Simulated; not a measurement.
## Run report: KBr, band-structure calculation

KBr (Fm-3m, 2 atoms in the cell), computed with DFT, PBE, PAW with the program's default frozen-core files, scalar-relativistic, no spin polarisation.

The structure derives from an entry of the Crystallography Open Database. It belongs to a series of runs on one base structure; here: PAW files in place of LAPW. Figures and captions count atoms from 1; the log counts them from 0 in places.

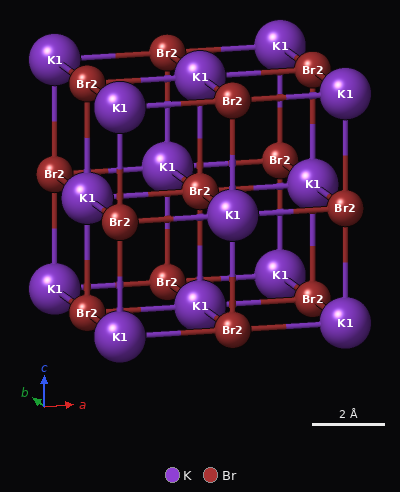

*The input geometry (ball-and-stick view of the cell 4 times as large as that of the calculation, set on its symmetry axes, seen slightly off an axis; atoms are numbered from 1 in the order of the input).*

Near neighbours in the crystal (not all of them lie inside the picture): K has 6 Br at 3.29 Å; Br has 6 K at 3.29 Å.

Results in brief:

```json
{"quantity": "outcome", "value": "converged"}
{"quantity": "space group (tolerance 0.01 Å)", "value": "Fm-3m (225)"}
{"quantity": "electrons treated", "value": "16"}
{"quantity": "free energy", "value": "−4324.4942 eV"}
{"quantity": "Fermi energy", "value": "3.348 eV"}
{"quantity": "gap on the k-point mesh", "value": "4.45 eV"}
{"quantity": "pressure", "value": "0.83 GPa"}
{"quantity": "field gradient V_zz (10²¹ V/m²)", "value": "zero at all sites"}
{"quantity": "largest force (length of the vector)", "value": "under 0.001 eV/Å"}
{"quantity": "hardware", "value": "1 thread of Arm Neoverse V1, 24 GiB of memory available, shared host"}
{"quantity": "wall time", "value": "9.9 s"}
{"quantity": "peak memory", "value": "0.33 GiB"}
```

Input:
```yaml
crystal:
  lattice:
    - [0.0, 3.2925, 3.2925]
    - [3.2925, 0.0, 3.2925]
    - [3.2925, 3.2925, 0.0]
  atoms:
    - { symbol: K, position: [0.0, 0.0, 0.0] }
    - { symbol: Br, position: [0.5, 0.5, 0.5] }
kpoints:
  mp_grid: { grid: [7, 7, 7] }
  band_path:
    path:
      - [0.0, 0.0, 0.0]
      - [0.5, 0.0, 0.5]
      - [0.625, 0.25, 0.625]
      - [0.375, 0.375, 0.75]
      - [0.0, 0.0, 0.0]
      - [0.5, 0.5, 0.5]
      - [0.5, 0.25, 0.75]
      - [0.5, 0.0, 0.5]
    npoints: 14
scf:
  occupations: { method: fermi_dirac, width: 0.01 }
hamiltonian:
  xc: pbe
  pseudopotentials: { kind: paw }
output:
  forces: true
  stress: true
  eigenvalues: true
  efg: { contact_densities: true }
  populations: true
  bader: true
  dos: { projected: true, de: 0.2, e_range: [-14, 8] }
  write_density: true
  write_potential: true
  elf: true
  volumetric_format: npy
```

Run as:
```bash
dft run input.yaml --threads 1 --pin off --max-ram 2048MiB --backend cpu --events-out ev --progress --plain --runs-dir out
```

Output:
```
Engine: dft, aarch64-unknown-linux-gnu
Pseudopotentials: kind: paw
Pseudopotential: K, paw, valence charge 9, recommended cutoff 420 eV (normal), K.paw
Pseudopotential: Br, paw, valence charge 7, recommended cutoff 420 eV (normal), Br.paw
Functional definition: PBE
  parameter kappa = 0.804
  parameter beta = 0.06672455060314922
  exchange = pbe_x(kappa = kappa, mu = beta*pi^2/3)
  correlation = pbe_c(beta = beta)
Crystal: 2 atoms, lattice volume = 71.385 Å³
Basis set: ecut = 420 eV, 1411 PW (Γ), exchange–correlation on 64×64×64 points (8 copies of the dense FFT grid, shifted against one another)
Bands: 12, of which v1, the nominal top of the filled ones, is band 8 counted from 1 (7 counted from 0)
Symmetry: 48 space group operations
Space group: Fm-3m (ITA 225), of the structure as read, at distance tolerance 4.1e-5 Å
k-points: 20 of 343
Non-local potential: K, projectors of the file, l = 0: 3, l = 1: 2, l = 2: 2
Non-local potential: Br, projectors of the file, l = 0: 2, l = 1: 2, l = 2: 2
PAW form: soft (Blöchl's): semilocal exchange-correlation on the pseudo side does not see the compensation charge
PAW one-centre angular grid: K, 110 points (default); XC on 64 Gauss nodes
PAW one-centre angular grid: Br, 110 points (default); XC on 64 Gauss nodes
Initial density: superposition of atomic densities (neutral atoms: chi_scale 0, normalization atom), corrected by the library's trained network
Initial wavefunctions: pseudopotential atomic-orbital guess
Functional: x = pbe(κ = 0.804, μ = 0.2195149727645171), c = pbe(β = 0.06672455060314922)
SCF iter   1: F=—  HF=-4324.494316 eV  |F-HF|=—  |Δ(HF+E_count)|=         —  Δρ=1.63e-4  dr2=1.47e-5  ethr=1.77e-3  ⟨swp⟩=7.1  Hψ=1717  notcnv=0
preconditioner: auto → none  [insulator: Δε(μ)=4.444 eV  Ē_g=14.784 eV  σ=0.010 eV  W_gap=1.00  n_scr=14 (ndim 8)  ℏωp=16.4 eV  f_vac=0.054  D(μ)=0.00/eV (n_scr^D=0)  ε∞_Penn≈2.2]
SCF iter   2: F=—  HF=-4324.494167 eV  |F-HF|=—  |Δ(HF+E_count)|=   1.49e-4  Δρ=1.59e-4  dr2=2.97e-5  ethr=9.22e-8  ⟨swp⟩=3.3  Hψ=791  notcnv=0
SCF iter   3: F=—  HF=-4324.494166 eV  |F-HF|=—  |Δ(HF+E_count)|=   1.03e-6  Δρ=5.69e-5  dr2=2.03e-6  ethr=9.22e-8  ⟨swp⟩=2.0  Hψ=380  notcnv=0
SCF iter   4: F=—  HF=-4324.494171 eV  |F-HF|=—  |Δ(HF+E_count)|=   5.76e-6  Δρ=2.71e-5  dr2=7.49e-7  ethr=1.27e-8  ⟨swp⟩=2.0  Hψ=380  notcnv=0
SCF iter   5: F=—  HF=-4324.494171 eV  |F-HF|=—  |Δ(HF+E_count)|=   1.40e-7  Δρ=1.01e-5  dr2=1.09e-7  ethr=4.68e-9  ⟨swp⟩=2.0  Hψ=300  notcnv=0
SCF iter   6: F=-4324.494171 eV  HF=-4324.494171 eV  |F-HF|=7.61e-9  |Δ(HF+E_count)|=   7.20e-9  Δρ=2.96e-6  dr2=1.02e-8  ethr=6.25e-10  ⟨swp⟩=8.9  Hψ=1626  notcnv=0
SCF 1 converged in 6 iterations: F = -4324.494171 eV  dr2 = 1.02e-8
  greatest PAW one-centre occupation: 0.987 electrons in one spin orbital (limit 2), on the K atom at site 0 (counted from 0), in its partial waves of l = 0
```

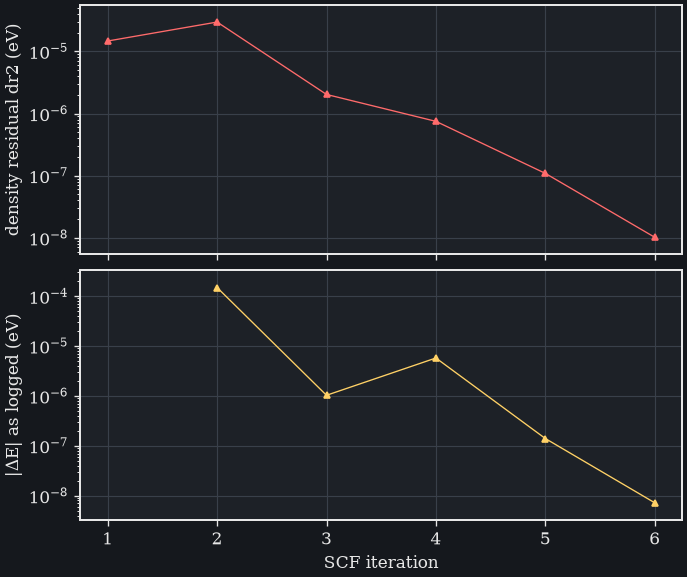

*Convergence of the self-consistent field: density residual dr2 and size of the energy change against the SCF iteration.*

The residual comes down, with one marked jump up, by a factor of about 2, at step 2.

```
NSCF: frozen V_eff on 99 k-points
SCF converged after 6 iterations
Free energy (F): -4324.494171 eV
Harris-Foulkes:  -4324.494171 eV  (|F-HF|=7.61e-9)
Internal energy: -4324.494171 eV  (E = F + TS)
E sigma→0 (E₀):  -4324.494171 eV
Fermi energy:    3.348041 eV
--- Per-component energies (eV) ---
  E_band       = -132.708328
  E_kinetic    = 388.554429
  E_local      = -836.060026  (includes V_loc(G=0)·N_el)
  E_nonlocal   = 82.878370
  E_hartree    = 270.990833
  E_xc         = -400.660067
  E_vxc        = -269.692349  (∫ρ·V_xc dr)
  E_paw        = -3028.389570  (= ΣΔE_a)
  E_vpaw       = -40.369352  (= ΣTr[D̂ρ^β])
  E_aug_tail   = -0.000004  (compensation charges beyond the density's cutoff)
  E_ewald      = -801.808137
  E_smearing   = -0.000000  (= −TS)
  E_closure    = -0.000000  (closes the sum)
  Σ components = -4324.494171   (vs F -4324.494171, Δ=0.00e0)
--- Forces (eV/Å), atoms counted from 1 ---
  atom   1  K     -0.00000000     0.00000000     0.00000000
  atom   2  Br     0.00000000    -0.00000000     0.00000000
  max |Σ_I F_I| component: 1.69e-29 eV/Å
--- Stress (GPa, compression-positive) ---
        0.834359       0.000000       0.000000
       -0.000000       0.834359       0.000000
        0.000000       0.000000       0.834359
  P = ⅓ Tr σ = 0.8344 GPa (8.344 kbar)
--- PAW observables at the nuclei: V_zz in 10²¹ V/m², potentials from the cell's mean, atoms counted from 1 ---
  atom   1  K  V_zz =    +0.000000   η = 0.0000   by run symmetry: forbidden
            electrostatic potential = -2062.785332 V   contact ρ = 34767.136767 e/Å³
  atom   2  Br V_zz =    +0.000000   η = 0.0000   by run symmetry: forbidden
            electrostatic potential = -4904.687140 V   contact ρ = 293235.271558 e/Å³
--- Band table (eV; the first three rows and the last of 20) ---
  k-point 0: bands = ["-26.6455", "-11.1847", "-10.1238", "-10.1238", "-10.1238", "1.1155", "1.1155", "1.1155", "5.5694", "8.7213", "8.7213", "8.7213"]
  k-point 1: bands = ["-26.6444", "-11.2240", "-10.1249", "-10.1249", "-10.0710", "0.8303", "1.0472", "1.0472", "6.0726", "8.6019", "8.9623", "8.9623"]
  k-point 2: bands = ["-26.6419", "-11.3016", "-10.1273", "-10.1273", "-9.9627", "0.3127", "0.9017", "0.9017", "7.0673", "8.6852", "9.6228", "9.6228"]
  k-point 19: bands = ["-26.6381", "-11.1983", "-10.1925", "-10.1681", "-10.0217", "0.4343", "0.4849", "0.6922", "8.1742", "8.9110", "9.4779", "10.1811"]
--- Löwdin populations: 2 sites ---
  site symbol       q [e]
     0      K      8.2883
     1     Br      7.6598
  spilling = 0.003247 (of n_electrons = 16.000000)
--- Bader charges: 2 sites ---
  site symbol  charge [e]  shift [e]
     0      K      0.8245     0.0000
     1     Br     -0.8245     0.0000
  estimated error of the sums over rays = 9.9e-5 e
```

File bader_charges.tsv:
```
# site	symbol	x_ang	y_ang	z_ang	partial_charge_e	electrons	volume_ang3	relative_density_drop	shared_charge_e	partial_wave_shift_e
# quadrature_error_electrons = 9.9e-5
0	K	0.0000	0.0000	0.0000	0.82452	18.17548	22.47	-	0.82452	0.00000
1	Br	3.2925	3.2925	3.2925	-0.82452	35.82452	48.60	-	-0.82452	0.00000
```

File populations.tsv:
```
# site	symbol	l	j	q
# orbitals = lowdin
# n_electrons = 16.000000
# spilling = 0.003247
0	K	0_3S	-	1.993261
0	K	0_4S	-	0.303397
0	K	1_3P	-	5.991615
1	Br	0_4S	-	1.882603
1	Br	1_4P	-	5.777170
```

File rho_z.tsv:
```
# z_ang	rho[e/angstrom^3]
# format = dft-planar-average/11
# lattice	0.000000000	3.292500000	3.292500000
# lattice	3.292500000	0.000000000	3.292500000
# lattice	3.292500000	3.292500000	0.000000000
# sites	2
# site	19	0.000000000	0.000000000	0.000000000
# site	35	3.292500000	3.292500000	3.292500000
0.000000	3.838557e-1
0.145509	3.748835e-1
0.291019	3.475904e-1
0.436528	3.033619e-1
0.582037	2.490655e-1
0.727547	1.961905e-1
0.873056	1.556817e-1
1.018565	1.335986e-1
1.164075	1.305319e-1
1.309584	1.431506e-1
1.455093	1.655516e-1
1.600602	1.903364e-1
1.746112	2.106112e-1
1.891621	2.227845e-1
2.037130	2.277281e-1
2.182640	2.287862e-1
2.328149	2.288078e-1
2.473658	2.287862e-1
2.619168	2.277281e-1
2.764677	2.227845e-1
2.910186	2.106112e-1
3.055696	1.903364e-1
3.201205	1.655516e-1
3.346714	1.431506e-1
3.492224	1.305319e-1
3.637733	1.335986e-1
3.783242	1.556817e-1
3.928752	1.961905e-1
4.074261	2.490655e-1
4.219770	3.033619e-1
4.365280	3.475904e-1
4.510789	3.748835e-1
```

File v_z.tsv:
```
# z_ang	v_es[eV]	v_tot[eV]
# format = dft-planar-average/11
# xc	pbe
# density_cutoff_ev	1680
# datasets	K=:simpson_from_first_knot:soft	Br=:simpson_from_first_knot:soft
# lattice	0.000000000	3.292500000	3.292500000
# lattice	3.292500000	0.000000000	3.292500000
# lattice	3.292500000	3.292500000	0.000000000
# sites	2
# site	19	0.000000000	0.000000000	0.000000000
# site	35	3.292500000	3.292500000	3.292500000
0.000000	2.527165e-1	-7.351237e0
0.145509	3.825008e-1	-7.190223e0
0.291019	7.647241e-1	-6.720880e0
0.436528	1.375685e0	-5.978580e0
0.582037	2.160326e0	-5.044108e0
0.727547	3.020067e0	-4.053874e0
0.873056	3.809416e0	-3.167069e0
1.018565	4.389346e0	-2.533736e0
1.164075	4.646255e0	-2.304696e0
1.309584	4.423184e0	-2.645716e0
1.455093	3.661478e0	-3.584697e0
1.600602	2.509007e0	-4.972798e0
1.746112	1.241550e0	-6.558081e0
1.891621	1.089557e-1	-8.068680e0
2.037130	-7.481228e-1	-9.288212e0
2.182640	-1.273900e0	-1.007532e1
2.328149	-1.450778e0	-1.034763e1
2.473658	-1.273900e0	-1.007532e1
2.619168	-7.481228e-1	-9.288212e0
2.764677	1.089557e-1	-8.068680e0
2.910186	1.241550e0	-6.558081e0
3.055696	2.509007e0	-4.972798e0
3.201205	3.661478e0	-3.584697e0
3.346714	4.423184e0	-2.645716e0
3.492224	4.646255e0	-2.304696e0
3.637733	4.389346e0	-2.533736e0
3.783242	3.809416e0	-3.167069e0
3.928752	3.020067e0	-4.053874e0
4.074261	2.160326e0	-5.044108e0
4.219770	1.375685e0	-5.978580e0
4.365280	7.647241e-1	-6.720880e0
4.510789	3.825008e-1	-7.190223e0
```

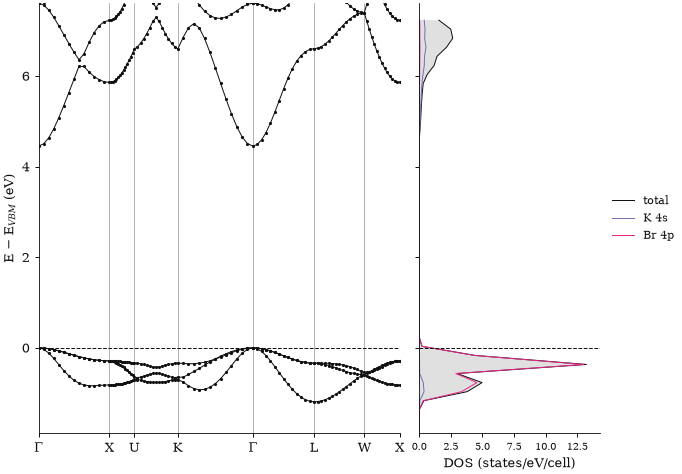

*Band structure along Γ–X–U–K–Γ–L–W–X and density of states (projected on Löwdin-orthogonalised atomic shells), with energies from the valence-band top.*

There is a gap of 4.45 eV on this path, direct, at Γ.

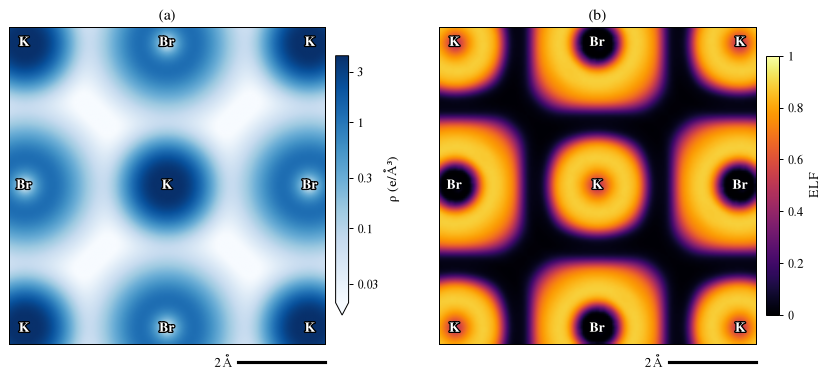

*(a) valence pseudo-density; (b) electron localisation function on the (100) plane of the conventional cell.*

The section cuts through K and Br sites. K–Br (3.29 Å): the density is about 0.09 e/Å³ at the midpoint, with its minimum of 0.08 e/Å³ about 1.5 Å from K; the ELF peaks at about 0.90 in the valence shell of Br, 0.9 Å from its nucleus, and drops to about 0.05 between the two atoms (ionic bonding with no shared pair). Away from the nuclei the density in this plane falls to 0.02 e/Å³ at its lowest. The strong features right at K lie inside the PAW spheres (semicore, d or f shells) and say nothing about bonding. The fields are those of the smooth PAW valence density.

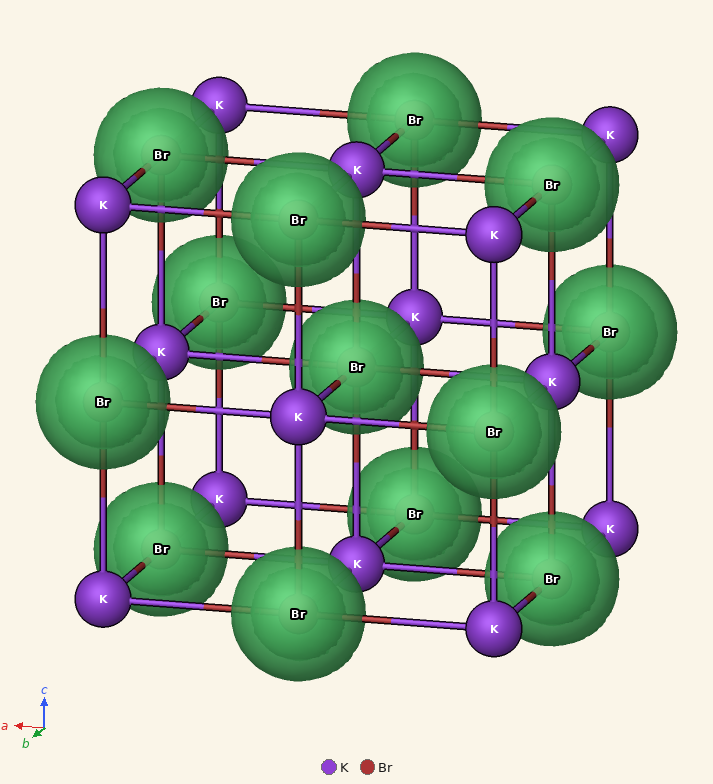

*Isosurface of the electron localisation function at 0.85 (green), seen at an oblique angle. Core shells and regions of very low density are left out. Sticks mark near contacts. The outline is the cell set on symmetry axes.*

Values along some short contacts:
